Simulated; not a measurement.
Run report: ZrSiO4, single-point calculation (part 1 of 2)

- system: ZrSiO4 (I4₁/amd, 48 atoms in the cell)
- method: DFT PBE, scalar-relativistic, plane waves, PAW, no spin polarisation

The structure derives from a Materials Project entry. It belongs to a series of runs on one base structure; here: the perfect crystal in a cell of 48 atoms.

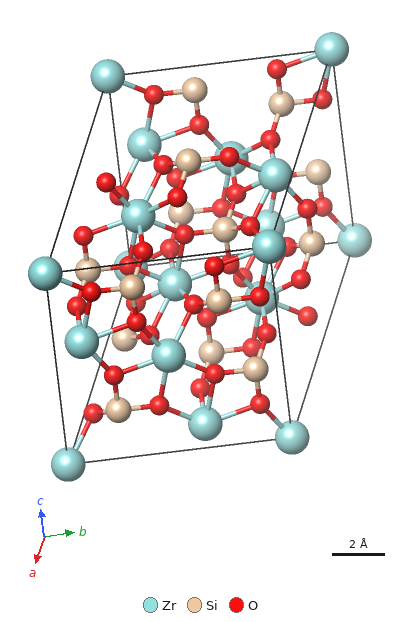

Fig. 1: The input geometry (ball-and-stick view of the cell of the calculation, seen at an oblique angle). An atom can appear more than once, as a periodic image.

**Input file**
```yaml
crystal:
  lattice:
    - [0.0, 6.6775196699, -6.0234745525]
    - [-6.6775196699, 0.0, 6.0234745525]
    - [6.6775196699, 0.0, 6.0234745525]
  atoms:
    - { symbol: Zr, position: [0.0, 0.5, 0.5] }
    - { symbol: Zr, position: [0.5, 0.25, 0.75] }
    - { symbol: Zr, position: [0.0, 0.0, 0.0] }
    - { symbol: Zr, position: [0.5, 0.75, 0.25] }
    - { symbol: Zr, position: [0.5, 0.375, 0.375] }
    - { symbol: Zr, position: [0.0, 0.125, 0.625] }
    - { symbol: Zr, position: [0.5, 0.875, 0.875] }
    - { symbol: Zr, position: [0.0, 0.625, 0.125] }
    - { symbol: Si, position: [0.0, 0.25, 0.25] }
    - { symbol: Si, position: [0.5, 0.0, 0.5] }
    - { symbol: Si, position: [0.0, 0.75, 0.75] }
    - { symbol: Si, position: [0.5, 0.5, 0.0] }
    - { symbol: Si, position: [0.0, 0.875, 0.375] }
    - { symbol: Si, position: [0.5, 0.625, 0.625] }
    - { symbol: Si, position: [0.0, 0.375, 0.875] }
    - { symbol: Si, position: [0.5, 0.125, 0.125] }
    - { symbol: O, position: [0.3162401031, 0.8179525756, 0.3179525756] }
    - { symbol: O, position: [0.8162401031, 0.5679525756, 0.5679525756] }
    - { symbol: O, position: [0.3162401031, 0.3179525756, 0.8179525756] }
    - { symbol: O, position: [0.8162401031, 0.0679525756, 0.0679525756] }
    - { symbol: O, position: [0.0, 0.6929525756, 0.3767124725] }
    - { symbol: O, position: [0.5, 0.4429525756, 0.6267124725] }
    - { symbol: O, position: [0.0, 0.1929525756, 0.8767124725] }
    - { symbol: O, position: [0.5, 0.9429525756, 0.1267124725] }
    - { symbol: O, position: [0.0, 0.8767124725, 0.1929525756] }
    - { symbol: O, position: [0.5, 0.6267124725, 0.4429525756] }
    - { symbol: O, position: [0.0, 0.3767124725, 0.6929525756] }
    - { symbol: O, position: [0.5, 0.1267124725, 0.9429525756] }
    - { symbol: O, position: [0.1837598969, 0.2517124725, 0.2517124725] }
    - { symbol: O, position: [0.6837598969, 0.0017124725, 0.5017124725] }
    - { symbol: O, position: [0.1837598969, 0.7517124725, 0.7517124725] }
    - { symbol: O, position: [0.6837598969, 0.5017124725, 0.0017124725] }
    - { symbol: O, position: [0.5, 0.1820474244, 0.4982875275] }
    - { symbol: O, position: [0.0, 0.9320474244, 0.7482875275] }
    - { symbol: O, position: [0.5, 0.6820474244, 0.9982875275] }
    - { symbol: O, position: [0.0, 0.4320474244, 0.2482875275] }
    - { symbol: O, position: [0.1837598969, 0.0570474244, 0.5570474244] }
    - { symbol: O, position: [0.6837598969, 0.8070474244, 0.8070474244] }
    - { symbol: O, position: [0.1837598969, 0.5570474244, 0.0570474244] }
    - { symbol: O, position: [0.6837598969, 0.3070474244, 0.3070474244] }
    - { symbol: O, position: [0.8162401031, 0.8732875275, 0.3732875275] }
    - { symbol: O, position: [0.3162401031, 0.6232875275, 0.6232875275] }
    - { symbol: O, position: [0.8162401031, 0.3732875275, 0.8732875275] }
    - { symbol: O, position: [0.3162401031, 0.1232875275, 0.1232875275] }
    - { symbol: O, position: [0.0, 0.2482875275, 0.4320474244] }
    - { symbol: O, position: [0.5, 0.9982875275, 0.6820474244] }
    - { symbol: O, position: [1.0, 0.7482875275, 0.9320474244] }
    - { symbol: O, position: [0.5, 0.4982875275, 0.1820474244] }
basis:
  ecutwfc: 420
  xc_grid: 2
kpoints:
  mp_grid: { grid: [2, 2, 2], shift: [0.5, 0.5, 0.5] }
hamiltonian:
  xc: pbe
scf:
  occupations: { method: gaussian, width: 0.01 }
output:
  forces: true
  stress: true
  eigenvalues: true
```

Machine: 4 threads of Intel Xeon @ 2.60GHz (Ice Lake), 24 GiB of memory available, shared host.

Launched with:
```bash
dft run input.yaml --threads 4 --pin off --max-ram 10240MiB --backend cpu --events-out ev --progress --plain --runs-dir out
```

**The program's output**
```
Engine: dft, x86_64-unknown-linux-gnu
Pseudopotentials: kind: paw
Pseudopotential: Zr, paw, valence charge 12, recommended cutoff 420 eV (normal), Zr.paw
Pseudopotential: Si, paw, valence charge 4, recommended cutoff 420 eV (normal), Si.paw
Pseudopotential: O, paw, valence charge 6, recommended cutoff 420 eV (normal), O.paw
Functional definition: PBE
  parameter kappa = 0.804
  parameter beta = 0.06672455060314922
  exchange = pbe_x(kappa = kappa, mu = beta*pi^2/3)
  correlation = pbe_c(beta = beta)
Crystal: 48 atoms, lattice volume = 537.165 Å³
Basis set: ecut = 420 eV, 10469 PW (Γ), exchange–correlation on 128×128×128 points (8 copies of the dense FFT grid, shifted against one another)
Bands: 208, of which v1, the nominal top of the filled ones, is band 160 counted from 1 (159 counted from 0)
Symmetry: 64 space group operations
Space group: I41/amd (ITA 141), of the structure as read, at distance tolerance 8.1e-5 Å
k-points: 3 of 8
Non-local potential: Zr, projectors of the file, l = 0: 3, l = 1: 2, l = 2: 2, l = 3: 2
Non-local potential: Si, projectors of the file, l = 0: 2, l = 1: 2, l = 2: 2
Non-local potential: O, projectors of the file, l = 0: 2, l = 1: 2, l = 2: 1
PAW form: soft (Blöchl's): semilocal exchange-correlation on the pseudo side does not see the compensation charge
PAW one-centre angular grid: Zr, 590 points (default); XC on 64 Gauss nodes
PAW one-centre angular grid: Si, 110 points (default); XC on 64 Gauss nodes
PAW one-centre angular grid: O, 110 points (default); XC on 64 Gauss nodes
Initial density: superposition of atomic densities (neutral atoms: chi_scale 0, normalization atom), corrected by the library's trained network
Initial wavefunctions: pseudopotential atomic-orbital guess
Functional: x = pbe(κ = 0.804, μ = 0.2195149727645171), c = pbe(β = 0.06672455060314922)
SCF iter   1: F=—  HF=-56785.759161 eV  |F-HF|=—  |Δ(HF+E_count)|=         —  Δρ=2.49e-3  dr2=1.10e-2  ethr=1.77e-3  ⟨swp⟩=6.3  Hψ=2429  notcnv=0  defer=70
preconditioner: auto → Resta (q_TF=auto, 2.503 Å⁻¹)  ε∞=4.0  [insulator: Δε(μ)=4.620 eV  Ē_g=16.080 eV  σ=0.010 eV  W_gap=1.00  n_scr=152 (ndim 8)  ℏωp=27.9 eV  f_vac=0.009  D(μ)=0.00/eV (n_scr^D=0)  ε∞_Penn≈4.0]
SCF iter   2: F=—  HF=-56785.761443 eV  |F-HF|=—  |Δ(HF+E_count)|=   2.28e-3  Δρ=1.34e-3  dr2=2.11e-3  ethr=3.44e-6  ⟨swp⟩=2.0  Hψ=1223  notcnv=0  defer=121
SCF iter   3: F=—  HF=-56785.765345 eV  |F-HF|=—  |Δ(HF+E_count)|=   3.90e-3  Δρ=3.56e-4  dr2=2.24e-4  ethr=6.60e-7  ⟨swp⟩=2.0  Hψ=982  notcnv=0  defer=55
automatic band count: iteration 3 solves 186 bands in place of 208: the levels show a gap, and the empty bands left out lie too high to hold charge; the band table lists the bands solved (type scf.n_extra_bands for more)
SCF iter   4: F=—  HF=-56785.765771 eV  |F-HF|=—  |Δ(HF+E_count)|=   4.26e-4  Δρ=5.89e-5  dr2=2.86e-5  ethr=7.01e-8  ⟨swp⟩=2.0  Hψ=982  notcnv=0  defer=55
SCF iter   5: F=—  HF=-56785.764251 eV  |F-HF|=—  |Δ(HF+E_count)|=   1.52e-3  Δρ=2.47e-5  dr2=3.21e-6  ethr=8.92e-9  ⟨swp⟩=2.0  Hψ=790  notcnv=0  defer=55
SCF iter   6: F=—  HF=-56785.764251 eV  |F-HF|=—  |Δ(HF+E_count)|=   2.32e-7  Δρ=9.26e-6  dr2=3.24e-7  ethr=1.00e-9  ⟨swp⟩=2.0  Hψ=887  notcnv=0  defer=55
SCF iter   7: F=-56785.764251 eV  HF=-56785.764251 eV  |F-HF|=4.74e-9  |Δ(HF+E_count)|=   5.68e-8  Δρ=1.61e-6  dr2=1.27e-8  ethr=3.13e-11  ⟨swp⟩=10.0  Hψ=2226  notcnv=0
SCF 1 converged in 7 iterations: F = -56785.764251 eV  dr2 = 1.27e-8
  greatest PAW one-centre occupation: 0.995 electrons in one spin orbital (limit 2), on the Zr atom at site 7 (counted from 0), in its partial waves of l = 0
```

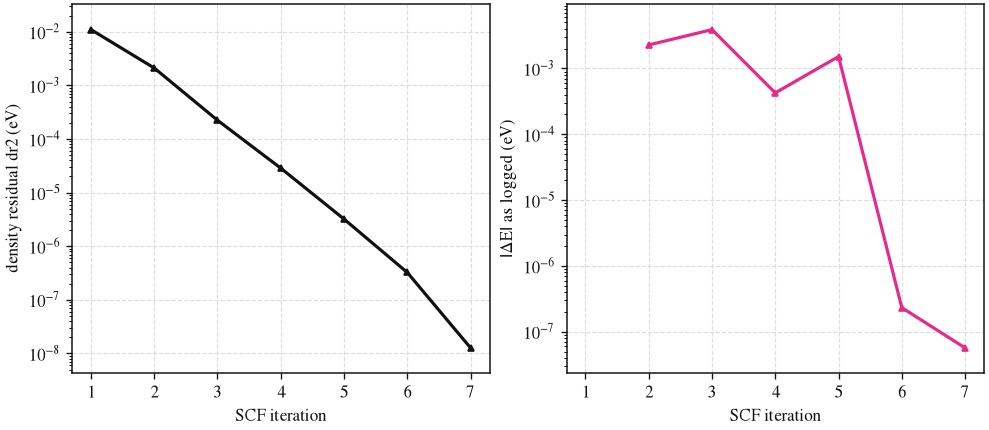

Fig. 2: Convergence of the self-consistent field: density residual dr2 and size of the energy change against the SCF iteration. The residual falls at every step.

```
SCF converged after 7 iterations
Free energy (F): -56785.764251 eV
Harris-Foulkes:  -56785.764251 eV  (|F-HF|=4.74e-9)
Internal energy: -56785.764251 eV  (E = F + TS)
E sigma→0 (E₀):  -56785.764251 eV
Fermi energy:    10.041920 eV
--- Per-component energies (eV) ---
  E_band       = -1167.138850
  E_kinetic    = 8693.453226
  E_local      = -17441.777481  (includes V_loc(G=0)·N_el)
  E_nonlocal   = 2329.485721
  E_hartree    = 6006.230166
  E_xc         = -4126.634893
  E_vxc        = -4955.003545  (∫ρ·V_xc dr)
  E_paw        = -32795.039284  (= ΣΔE_a)
  E_vpaw       = -1805.840607  (= ΣTr[D̂ρ^β])
  E_aug_tail   = 0.080018  (compensation charges beyond the density's cutoff)
  E_ewald      = -19451.561724
  E_smearing   = -0.000000  (= −TS)
  E_closure    = 0.000000  (closes the sum)
  Σ components = -56785.764251   (vs F -56785.764251, Δ=0.00e0)
--- Forces (eV/Å), atoms counted from 1 ---
  atom   1  Zr    -0.00000000    -0.00000000     0.00000000
  atom   2  Zr    -0.00000000     0.00000000    -0.00000000
  atom   3  Zr    -0.00000000    -0.00000000     0.00000000
  atom   4  Zr    -0.00000000    -0.00000000     0.00000000
  atom   5  Zr     0.00000000     0.00000000    -0.00000000
  atom   6  Zr     0.00000000     0.00000000     0.00000000
  atom   7  Zr     0.00000000    -0.00000000    -0.00000000
  atom   8  Zr     0.00000000    -0.00000000    -0.00000000
  atom   9  Si     0.00000000     0.00000000     0.00000000
  atom  10  Si     0.00000000     0.00000000    -0.00000000
  atom  11  Si     0.00000000    -0.00000000    -0.00000000
  atom  12  Si     0.00000000    -0.00000000    -0.00000000
  atom  13  Si     0.00000000     0.00000000     0.00000000
  atom  14  Si    -0.00000000     0.00000000     0.00000000
  atom  15  Si    -0.00000000     0.00000000     0.00000000
  atom  16  Si    -0.00000000    -0.00000000    -0.00000000
  atom  17  O     -0.00000000    -0.00011635    -0.00022347
  atom  18  O     -0.00000000    -0.00011635    -0.00022347
  atom  19  O     -0.00000000    -0.00011635    -0.00022347
  atom  20  O     -0.00000000    -0.00011635    -0.00022347
  atom  21  O      0.00011635     0.00000000    -0.00022347
  atom  22  O      0.00011635    -0.00000000    -0.00022347
  atom  23  O      0.00011635     0.00000000    -0.00022347
  atom  24  O      0.00011635     0.00000000    -0.00022347
  atom  25  O     -0.00011635    -0.00000000    -0.00022347
  atom  26  O     -0.00011635    -0.00000000    -0.00022347
  atom  27  O     -0.00011635     0.00000000    -0.00022347
  atom  28  O     -0.00011635     0.00000000    -0.00022347
  atom  29  O      0.00000000     0.00011635    -0.00022347
  atom  30  O      0.00000000     0.00011635    -0.00022347
  atom  31  O      0.00000000     0.00011635    -0.00022347
  atom  32  O      0.00000000     0.00011635    -0.00022347
  atom  33  O     -0.00011635    -0.00000000     0.00022347
  atom  34  O     -0.00011635     0.00000000     0.00022347
  atom  35  O     -0.00011635     0.00000000     0.00022347
  atom  36  O     -0.00011635     0.00000000     0.00022347
  atom  37  O      0.00000000     0.00011635     0.00022347
  atom  38  O      0.00000000     0.00011635     0.00022347
  atom  39  O      0.00000000     0.00011635     0.00022347
  atom  40  O      0.00000000     0.00011635     0.00022347
  atom  41  O     -0.00000000    -0.00011635     0.00022347
  atom  42  O     -0.00000000    -0.00011635     0.00022347
  atom  43  O     -0.00000000    -0.00011635     0.00022347
  atom  44  O     -0.00000000    -0.00011635     0.00022347
  atom  45  O      0.00011635    -0.00000000     0.00022347
  atom  46  O      0.00011635     0.00000000     0.00022347
  atom  47  O      0.00011635    -0.00000000     0.00022347
  atom  48  O      0.00011635     0.00000000     0.00022347
  max |Σ_I F_I| component: 1.17e-18 eV/Å
--- Stress (GPa, compression-positive) ---
       -0.001283      -0.000000      -0.000000
       -0.000000      -0.001283       0.000000
       -0.000000       0.000000       0.000760
  P = ⅓ Tr σ = -0.0006 GPa (-0.006 kbar)
--- Band table (eV) ---
```
